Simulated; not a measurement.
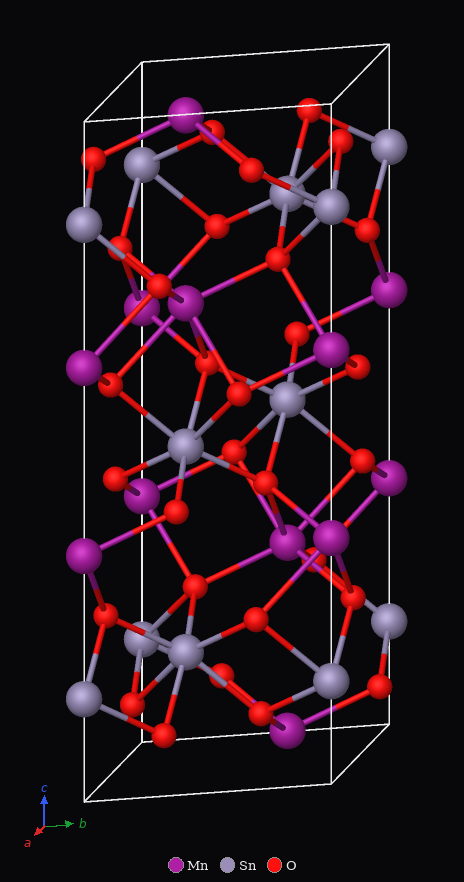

Ball-and-stick representation of a periodic structure, projected slightly off an axis. The conventional unit cell is outlined; an atom on or near a face, edge or corner is repeated at each equivalent position. Cell: a = 5.43 Å, b = 5.43 Å, c = 14.70 Å, α = 90.00°, β = 90.00°, γ = 120.00°.

Provenance: a structure as deposited in the Crystallography Open Database, scaled to 104.0 % of the listed volume; not relaxed. It went into a calculation with the program.

Q: Summary of the structure:

A: The stoichiometry is MnSnO$_{3}$. The lattice is rhombohedral (trigonal R) and the space group R-3 (No. 148). With Z = 6, the cell contains 6 Mn, 6 Sn, 18 O. Mn is linked to six O at about 2.2 to 2.3 Å. Each Sn has six O in a distorted octahedral arrangement at about 2.1 to 2.2 Å. O bonds to two Mn and two Sn (about 2.2 to 2.3 Å to Mn, 2.1 to 2.2 Å to Sn). The bonds build a three-dimensional framework.

All computed values are from DFT, PAW plane waves, PBE+U. Settings: E_cut = 420 eV, k-points about 0.35 Å⁻¹ apart, Gaussian smearing of 0.021 eV, U_eff = 3.75 eV on Mn d, collinear spins.

Q: Which atoms carry magnetic moments in this run, and how do they order?

A: The state reached is antiferromagnetic. Sizes: Mn 4.2 μB; net moment 0.0 μB in the run's cell of 10 atoms.

Q: Predict the gap.

A: A semiconductor at this level, with a gap of 1.18 eV on the k-mesh.

Q: How charged are the atoms, by the Bader scheme?

A: Mn +1.52 e; Sn +2.35 e; O -1.29 e.

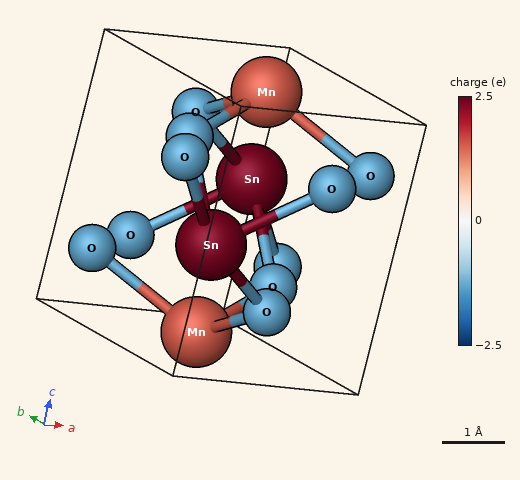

The atoms coloured by those charges. The run's cell of 10 atoms is drawn, so axes and origin can differ from the first picture.

Q: Is this an equilibrium geometry for the method given?

A: No. The largest force is 0.31 eV/Å, on O. The pressure is 0.4 GPa, so the cell would expand.

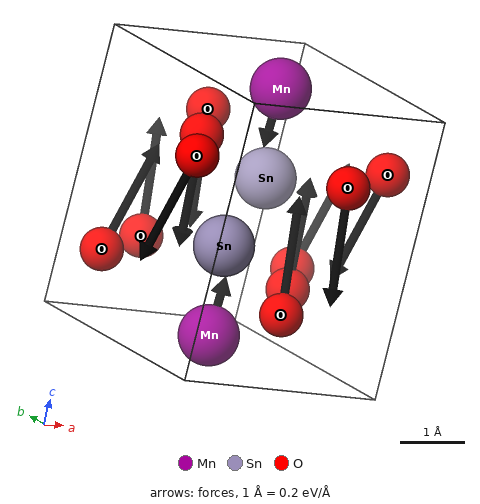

The forces as arrows. The run's cell of 10 atoms is drawn, so axes and origin can differ from the first picture.

Timing: the run behind this (10 atoms in its input) needed 93 s of wall time on 2 threads (processor not recorded). The program was a development build.
